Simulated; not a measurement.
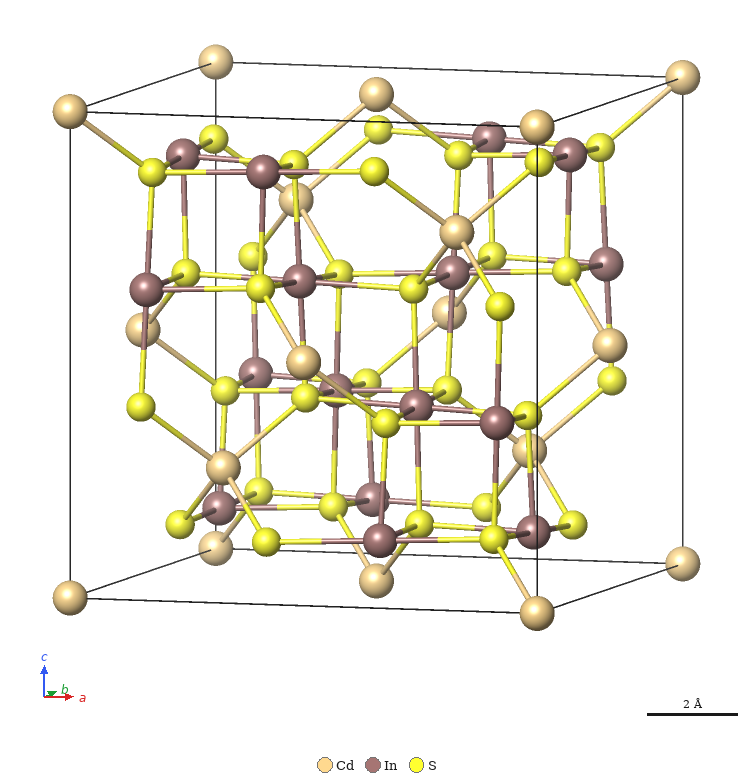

**Figure 1.** The structure (ball-and-stick view of the cell 4 times as large as that of the calculation, set on its symmetry axes, seen slightly off an axis). An atom can appear more than once, as a periodic image. Near neighbours in the periodic cell (some may lie outside the picture): Cd has 4 S at 2.54 Å; In has 6 S at 2.63 Å; S has 1 Cd at 2.54 Å and 3 In at 2.63 Å.

Run report: CdIn2S4, single-point calculation (part 1 of 2)

System: CdIn2S4 (Fd-3m, 14 atoms in the cell).
Method: DFT, dielectric-dependent PBE0 (fraction 1/eps_inf of PBE), plane waves, PAW, no spin polarisation.

The structure derives from an entry of the Crystallography Open Database. The geometry comes from this level: r2SCAN.

## Input file
```yaml
crystal:
  lattice:
    - [0.0, 5.4588167535, 5.4588167535]
    - [5.4588167535, 0.0, 5.4588167535]
    - [5.4588167535, 5.4588167535, 0.0]
  atoms:
    - { symbol: Cd, position: [0.0, 0.0, 0.0] }
    - { symbol: Cd, position: [0.25, 0.25, 0.25] }
    - { symbol: In, position: [0.625, 0.625, 0.625] }
    - { symbol: In, position: [0.125, 0.625, 0.625] }
    - { symbol: In, position: [0.625, 0.625, 0.125] }
    - { symbol: In, position: [0.625, 0.125, 0.625] }
    - { symbol: S, position: [0.3845143206, 0.3845143206, 0.3845143206] }
    - { symbol: S, position: [0.4035429617, 0.8654856794, 0.8654856794] }
    - { symbol: S, position: [0.3845143206, 0.3845143206, 0.8464570383] }
    - { symbol: S, position: [0.8654856794, 0.4035429617, 0.8654856794] }
    - { symbol: S, position: [0.8464570383, 0.3845143206, 0.3845143206] }
    - { symbol: S, position: [0.8654856794, 0.8654856794, 0.8654856794] }
    - { symbol: S, position: [0.3845143206, 0.8464570383, 0.3845143206] }
    - { symbol: S, position: [0.8654856794, 0.8654856794, 0.4035429617] }
  host: atoms
kpoints:
  mp_grid: { grid: [2, 2, 2] }
  band_path:
    path:
      - [0.0, 0.0, 0.0]
      - [0.5, 0.0, 0.5]
      - [0.625, 0.25, 0.625]
      - [0.375, 0.375, 0.75]
      - [0.5, 0.5, 0.5]
      - [0.5, 0.25, 0.75]
      - [0.0, 0.291667, -0.291667]
    npoints: 1
hamiltonian:
  xc:
    exchange: pbe
    correlation: pbe
    exx: { coeff: inverse_dielectric }
scf:
  occupations: { method: fixed }
  n_extra_bands: 7
output:
  forces: true
  stress: true
  eigenvalues: true
  write_density: true
  write_potential: true
  elf: true
  volumetric_format: npy
```

Machine: 8 threads of Arm Neoverse V2, 24 GiB of memory available, shared host.

Command:
```bash
dft run input.yaml --threads 8 --pin off --max-ram 20275MiB --backend cpu --events-out ev --progress --plain --runs-dir out
```

## What the program printed
```
Warning: output.stress: scf.convergence.dr2_threshold = 1e-7 eV (the SCF's general default) is looser than the 1.4e-9 eV advised for a printed stress (1e-10 eV for each atom of the cell: 14). What an SCF threshold leaves in a stress goes as its square root, and in the free energy as the threshold itself, and one threshold admits the most on a small cell: of the crystals measured, under no hybrid functional and no lock of the moments, on runs that ended without the residual-converged pass, on stresses that held no estimate of that error, the worst erred by over 100 MPa in a component at 1e-7 eV an atom and by under 5 at 1e-10. Set scf.convergence.dr2_threshold to 1.4e-9 eV or tighter. The threshold is an SCF's pass mark: one that does not reach it within its budget of iterations ends unconverged, or closes short of it on a stop that the run arms, and scf.convergence.dr2_threshold's page says what that costs each kind of run
Warning: output.stress: scf.exx.energy_threshold = 1e-6 eV is looser than the 1.4e-7 eV advised for a stress under a hybrid functional (1e-8 eV for each atom of the cell: 14). Every SCF of the exchange loop can meet its threshold on dr2 while the loop round them stops early: no threshold on dr2 bounds what that leaves in the stress. Set scf.exx.energy_threshold to 1.4e-7 eV or tighter. The threshold is the loop's pass mark: a loop that does not reach it within its budget of cycles ends unconverged, and scf.exx.energy_threshold's page has the law
scf.n_extra_bands = 7 over 70 filled bands (N_el = 140.0): the run solves 77 bands
the fraction of exact exchange is that of a crystal of Cd2In4S8
Engine: dft, aarch64-unknown-linux-gnu
Pseudopotentials: kind: paw
Pseudopotential: Cd, paw, valence charge 20, recommended cutoff 420 eV (normal), Cd.paw
Pseudopotential: In, paw, valence charge 13, recommended cutoff 420 eV (normal), In.paw
Pseudopotential: S, paw, valence charge 6, recommended cutoff 420 eV (normal), S.paw
Functional definition: unnamed
  parameter a_1 = 0.25
  exchange = (1 - a_1)*pbe_x + a_1*exact_x
  correlation = pbe_c
  a weight of exact exchange comes from the crystal, and the text's number only plans the run
Solving k-mesh 2×2×2 for the fraction of exact exchange
ε∞ on k-mesh 2×2×2 of a primitive cell, without crystal.supercell, crystal.defects and total_charge: xx 7.1859, yy 7.1859, zz 7.1859; 3/Tr ε∞, of that cell with its empty space = 0.13916100944193255; solved inside the basis of its states, on 6×6×6 points, each entry to 0.0260, at a least direct gap of 1.286 eV
davidson cushion auto → on  (no smearing: the cushion is to keep the highest requested band from converging to the state above it; pin scf.eigensolver.cushion to override)
Crystal: 14 atoms, lattice volume = 325.331 Å³
Basis set: ecut = 420 eV, 6375 PW (Γ), exchange–correlation on 108×108×108 points (8 copies of the dense FFT grid, shifted against one another)
Bands: 77, of which v1, the nominal top of the filled ones, is band 70 counted from 1 (69 counted from 0)
Symmetry: 48 space group operations
Space group: Fd-3m (ITA 227), of the structure as read, at distance tolerance 6.9e-5 Å
k-points: 3 of 8
Non-local potential: Cd, projectors of the file, l = 0: 3, l = 1: 2, l = 2: 2, l = 3: 1
Non-local potential: In, projectors of the file, l = 0: 2, l = 1: 2, l = 2: 2, l = 3: 2
Non-local potential: S, projectors of the file, l = 0: 2, l = 1: 2, l = 2: 2
PAW form: soft (Blöchl's): semilocal exchange-correlation on the pseudo side does not see the compensation charge
PAW frozen core: Cd, regenerated for the run's functional, and the local potential with it (the file was generated under x = pbe(κ = 0.804, μ = 0.2195149727645171), c = pbe(β = 0.06672455060314922))
PAW frozen core: In, regenerated for the run's functional, and the local potential with it (the file was generated under x = pbe(κ = 0.804, μ = 0.2195149727645171), c = pbe(β = 0.06672455060314922))
PAW frozen core: S, regenerated for the run's functional, and the local potential with it (the file was generated under x = pbe(κ = 0.804, μ = 0.2195149727645171), c = pbe(β = 0.06672455060314922))
PAW one-centre angular grid: Cd, 590 points (default); XC on 64 Gauss nodes
PAW one-centre angular grid: In, 590 points (default); XC on 64 Gauss nodes
PAW one-centre angular grid: S, 110 points (default); XC on 64 Gauss nodes
Initial density: superposition of atomic densities (neutral atoms: chi_scale 0, normalization atom), corrected by the library's trained network
Initial wavefunctions: pseudopotential atomic-orbital guess
Functional: x = pbe(κ = 0.804, μ = 0.2195149727645171), c = pbe(β = 0.06672455060314922), warm-up for x = 0.8608389905580675 pbe(κ = 0.804, μ = 0.2195149727645171) + 0.13916100944193255 exact, c = pbe(β = 0.06672455060314922)
SCF iter   1: F=—  HF=-46124.890090 eV  |F-HF|=—  |Δ(HF+E_count)|=         —  Δρ=9.76e-4  dr2=4.11e-3  ethr=1.77e-3  ⟨swp⟩=11.7  Hψ=1084  notcnv=0
preconditioner: auto → none  [insulator: Δε(μ)=1.237 eV  Ē_g=11.416 eV  n_scr=64 (ndim 8)  ℏωp=22.9 eV  f_vac=0.051]
SCF iter   2: F=—  HF=-46124.900023 eV  |F-HF|=—  |Δ(HF+E_count)|=   9.93e-3  Δρ=5.71e-4  dr2=2.02e-3  ethr=2.94e-6  ⟨swp⟩=7.7  Hψ=1027  notcnv=0  defer=2
iter 3 solved again at ethr=1.29e-7 eV; its pass at ethr=1.44e-6 eV (dr2=1.81e-4 eV) is discarded
SCF iter   3: F=—  HF=-46124.899740 eV  |F-HF|=—  |Δ(HF+E_count)|=   2.83e-4  Δρ=3.15e-4  dr2=1.80e-4  ethr=1.29e-7  ⟨swp⟩=3.3  Hψ=1140  notcnv=0
SCF iter   4: F=-46124.900112 eV  HF=-46124.900064 eV  |F-HF|=4.86e-5  |Δ(HF+E_count)|=   3.23e-4  Δρ=1.13e-4  dr2=4.24e-5  ethr=1.29e-7  ⟨swp⟩=4.0  Hψ=617  notcnv=0
SCF 1 stopped early in 4 iterations: F = -46124.900112 eV  dr2 = 4.24e-5
  greatest PAW one-centre occupation: 1.000 electrons in one spin orbital (limit 2), on the Cd atom at site 1 (counted from 0), in its partial waves of l = 0
Initial density: handed on by an earlier stage of this run
Initial wavefunctions: those handed on with the density
Functional: x = 0.8608389905580675 pbe(κ = 0.804, μ = 0.2195149727645171) + 0.13916100944193255 exact, c = pbe(β = 0.06672455060314922)
Frozen-core exchange: fock
SCF iter   1: F=—  HF=-46139.141800 eV  |F-HF|=—  |Δ(HF+E_count)|=         —  Δρ=3.51e-3  dr2=2.84e-2  ethr=3.03e-7  ⟨swp⟩=8.7  Hψ=1374  notcnv=0
preconditioner: auto → none  [insulator: Δε(μ)=2.161 eV  Ē_g=12.930 eV  n_scr=64 (ndim 8)  ℏωp=22.9 eV  f_vac=0.053]
SCF iter   2: F=—  HF=-46139.136268 eV  |F-HF|=—  |Δ(HF+E_count)|=   5.53e-3  Δρ=1.45e-3  dr2=5.63e-3  ethr=3.03e-7  ⟨swp⟩=5.0  Hψ=901  notcnv=0
SCF iter   3: F=—  HF=-46139.149859 eV  |F-HF|=—  |Δ(HF+E_count)|=   1.36e-2  Δρ=8.84e-4  dr2=3.40e-3  ethr=3.03e-7  ⟨swp⟩=5.3  Hψ=894  notcnv=0
SCF iter   4: F=—  HF=-46139.149038 eV  |F-HF|=—  |Δ(HF+E_count)|=   8.20e-4  Δρ=1.23e-4  dr2=2.58e-4  ethr=3.03e-7  ⟨swp⟩=5.0  Hψ=790  notcnv=0
SCF iter   5: F=—  HF=-46139.148988 eV  |F-HF|=—  |Δ(HF+E_count)|=   5.08e-5  Δρ=4.12e-5  dr2=2.23e-5  ethr=1.25e-7  ⟨swp⟩=4.0  Hψ=590  notcnv=0
SCF iter   6: F=—  HF=-46139.149176 eV  |F-HF|=—  |Δ(HF+E_count)|=   1.88e-4  Δρ=5.66e-5  dr2=1.85e-5  ethr=1.98e-9  ⟨swp⟩=5.0  Hψ=919  notcnv=0
SCF iter   7: F=-46139.149170 eV  HF=-46139.149170 eV  |F-HF|=2.22e-7  |Δ(HF+E_count)|=   5.25e-6  Δρ=7.32e-6  dr2=5.11e-7  ethr=1.98e-9  ⟨swp⟩=4.7  Hψ=750  notcnv=0
SCF 2 stopped early in 7 iterations: F = -46139.149170 eV  dr2 = 5.11e-7
  Residual-converged pass: ⟨swp⟩=3.0  Hψ=664  notcnv=0  max |occ|·‖R‖ = 6.6e-6 eV (tolerance 6.7e-6 eV)  dr2=5.07e-7  dr2_onsite=9.80e-9  max |Δocc| = 0.0e0
hybrid outer 1: dexx = +1.530e-2 eV, tail = 1.14e-5 eV
Frozen-core exchange: fock
SCF iter   1: F=—  HF=-46139.149002 eV  |F-HF|=—  |Δ(HF+E_count)|=         —  Δρ=1.50e-5  dr2=4.35e-7  ethr=4.08e-8  ⟨swp⟩=3.0  Hψ=559  notcnv=0
preconditioner: auto → none  [insulator: Δε(μ)=2.179 eV  Ē_g=12.933 eV  n_scr=64 (ndim 8)  ℏωp=22.9 eV  f_vac=0.053]
SCF iter   2: F=—  HF=-46139.149003 eV  |F-HF|=—  |Δ(HF+E_count)|=   7.34e-8  Δρ=5.02e-6  dr2=3.62e-8  ethr=2.53e-10  ⟨swp⟩=4.3  Hψ=765  notcnv=0
SCF iter   3: F=—  HF=-46139.149003 eV  |F-HF|=—  |Δ(HF+E_count)|=   7.77e-8  Δρ=2.27e-6  dr2=1.09e-8  ethr=1.99e-11  ⟨swp⟩=5.3  Hψ=679  notcnv=0
SCF iter   4: F=-46139.149003 eV  HF=-46139.149003 eV  |F-HF|=1.82e-10  |Δ(HF+E_count)|=   1.24e-9  Δρ=6.43e-7  dr2=6.26e-10  ethr=7.34e-12  ⟨swp⟩=3.0  Hψ=544  notcnv=0
SCF 3 converged in 4 iterations: F = -46139.149003 eV  dr2 = 6.26e-10
  Residual-converged pass: ⟨swp⟩=3.0  Hψ=580  notcnv=0  max |occ|·‖R‖ = 1.2e-6 eV (tolerance 1.2e-6 eV)  dr2=5.99e-10  dr2_onsite=9.64e-11  max |Δocc| = 0.0e0
```

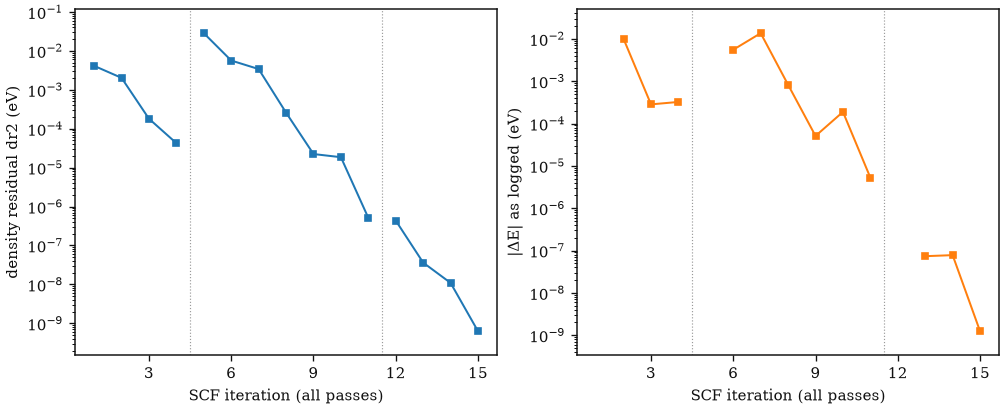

**Figure 2.** Convergence of the self-consistent field: density residual dr2 and size of the energy change against the SCF iteration. The run starts with a semilocal functional; after that each stretch between dotted lines is one SCF of the hybrid functional between two exact rebuilds of the exchange operator by the outer loop. Early passes are stopped at a loose threshold. The passes take 4, 7 and 4 iterations.

```
hybrid outer 2: dexx = +9.845e-8 eV, tail = 3.79e-9 eV, Δε = 1.17e-3 eV (about 2.45e-5 eV left of the loop's levels), ΔF = 1.93e-4 eV/Å (tail 5.58e-5)
NSCF: frozen V_eff on 7 k-points
hybrid SCF converged: 2 outer / 11 inner (+4 warm-up), last move |dexx| = 9.85e-8 eV, tail = 3.79e-9 eV
Stability not checked: this state was not tested for a lower state beside it, because the functional holds exact exchange (a hybrid, or Hartree-Fock), whose exchange loop this test does not read (fock_operator; see scf.lower_state_search)
Free energy (F): -46139.149003 eV
Frozen-core exchange: fock
Harris-Foulkes:  -46139.149003 eV  (|F-HF|=1.82e-10)
Internal energy: -46139.149003 eV  (E = F + TS)
E sigma→0 (E₀):  -46139.149003 eV
Fermi energy:    6.017566 eV
--- Per-component energies (eV) ---
  E_band       = -1384.624369
  E_kinetic    = 2842.397072
  E_local      = -14085.200271  (includes V_loc(G=0)·N_el)
  E_nonlocal   = 1773.122507
  E_hartree    = 6083.887817
  E_xc         = -1731.284369
  E_vxc        = -1340.034240  (∫ρ·V_xc dr)
  E_exx        = -253.103798  (= α·E_x^exact, valence–valence)
  E_paw        = -29624.874714  (= ΣΔE_a)
  E_vpaw       = -2236.479773  (= ΣTr[D̂ρ^β])
  E_aug_tail   = 0.000145  (compensation charges beyond the density's cutoff)
  E_ewald      = -11144.189031
  E_core_change = 0.095638  (= ΣΔE_core)
  E_smearing   = -0.000000  (= −TS)
  E_closure    = 0.000001  (closes the sum)
  Σ components = -46139.149003   (vs F -46139.149003, Δ=0.00e0)
```

Cost: the run behind this (14 atoms in its input) took 1.7 min (wall time) on 8 threads of Arm Neoverse V2. The machine was shared, and the program was a development build.
